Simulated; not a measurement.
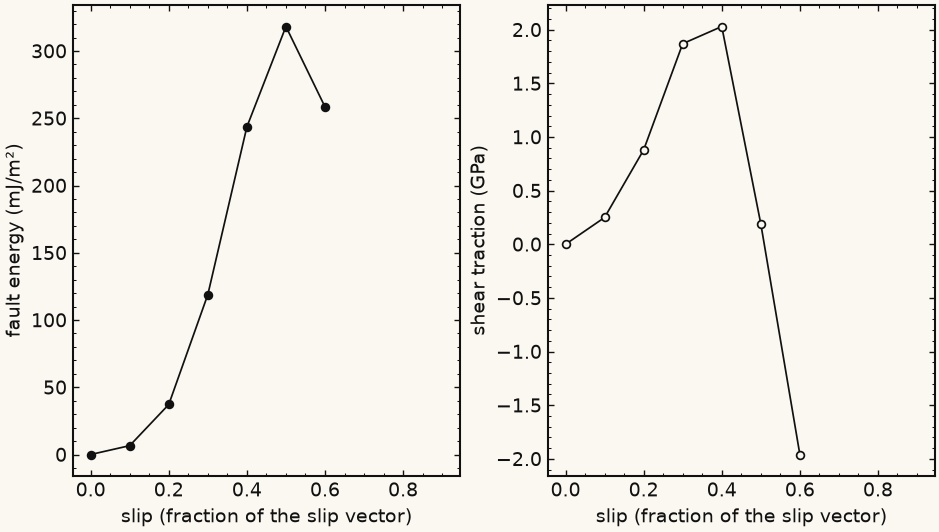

The figure shows the fault energy and shear traction against slip for CO, space group P2_13 (No. 198).

Structure:
```yaml
crystal:
  lattice:
    - [0.00000, -5.95264, 0.00000]
    - [0.00000, 0.00000, -5.95264]
    - [11.90529, 0.00000, 0.00000]
  atoms:
    - { symbol: C, position: [0.03535, 0.03535, 0.10732] }
    - { symbol: C, position: [0.03535, 0.03535, 0.60732] }
    - { symbol: C, position: [0.96465, 0.53535, 0.89268] }
    - { symbol: C, position: [0.96465, 0.53535, 0.39268] }
    - { symbol: C, position: [0.46465, 0.96465, 0.85732] }
    - { symbol: C, position: [0.46465, 0.96465, 0.35732] }
    - { symbol: C, position: [0.53535, 0.46465, 0.64268] }
    - { symbol: C, position: [0.53535, 0.46465, 0.14268] }
    - { symbol: O, position: [0.92549, 0.92549, 0.66226] }
    - { symbol: O, position: [0.92549, 0.92549, 0.16226] }
    - { symbol: O, position: [0.07451, 0.42549, 0.83774] }
    - { symbol: O, position: [0.07451, 0.42549, 0.33774] }
    - { symbol: O, position: [0.57451, 0.07451, 0.91226] }
    - { symbol: O, position: [0.57451, 0.07451, 0.41226] }
    - { symbol: O, position: [0.42549, 0.57451, 0.08774] }
    - { symbol: O, position: [0.42549, 0.57451, 0.58774] }
```

Method: rigid slide of a crystal across a plane by tilting cell vector c, one fault a cell, unrelaxed, by plane-wave density functional theory with PAW datasets, free energies less that of the undisturbed cell; scalar-relativistic. Level: PBEsol, no spin polarisation.

wave cutoff 420 eV; k mesh 4×4×2; occupations Gaussian; smearing width 0.05 eV; k shift (0, 0, 0) (mesh steps); start relaxed; height of the cut 0 (fraction of cell vector c); slip vector (1, 0) (multiples of cell vectors a and b).

The points at slip 0.7, 0.8 and 0.9 are left out of the plot. What values does the calculation give there?

```json
{"slip (fraction of the slip vector)": "0.7", "fault energy (mJ/m²)": "129.4", "shear traction (GPa)": "-2.02"}
{"slip (fraction of the slip vector)": "0.8", "fault energy (mJ/m²)": "40.4", "shear traction (GPa)": "-0.96"}
{"slip (fraction of the slip vector)": "0.9", "fault energy (mJ/m²)": "6.9", "shear traction (GPa)": "-0.27"}
```

Time and hardware: 10 of the runs behind this (PBEsol single point; inputs of 16 atoms) needed 12 to 15 s of wall time each (median 14 s), on 2 threads of Arm Neoverse V2. Launch command: `dft run input.yaml --threads 2 --pin off --max-ram 5120MiB --backend cpu --events-out ev --progress --plain --runs-dir out`. The hosts were shared, and the program was a development build.
